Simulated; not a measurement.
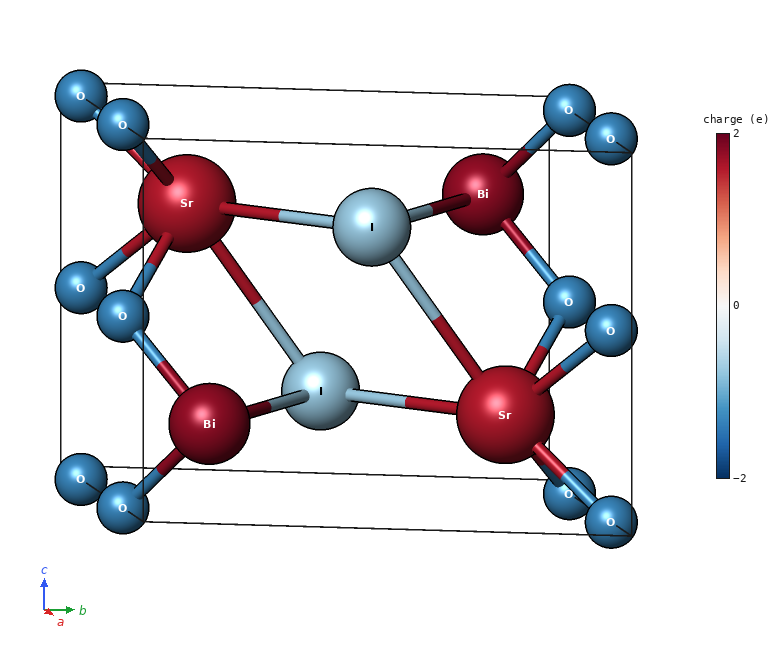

The crystal in a ball-and-stick representation, seen slightly off an axis. The simulation cell is drawn as a box. The atoms of this SrBiIO2 cell are coloured by their Bader charge.

Electronic-structure method: DFT, PAW plane waves, r2SCAN. Parameters: cutoff 500 eV, 5×5×5 k-points, Fermi-Dirac smearing of 0.1 eV, no spin polarisation.

Which element is the most positive, and which the most negative?

Answer. Most positive: Bi; most negative: O. Charges: about Sr +1.6 e; Bi +1.8 e; I -0.8 e; O -1.3 e.

The geometry is that of a structure as deposited in the Crystallography Open Database, scaled to 97.8 % of the listed volume, without relaxation. It went into a calculation with the program.

At this level of theory the cell isn't at rest (force components up to 1.4 eV/Å), so its distances can differ from those at equilibrium, the more so the softer the solid.

Timing: the run behind this (10 atoms in its input) needed 3.9 min on one thread (processor not recorded). The program was a development build.
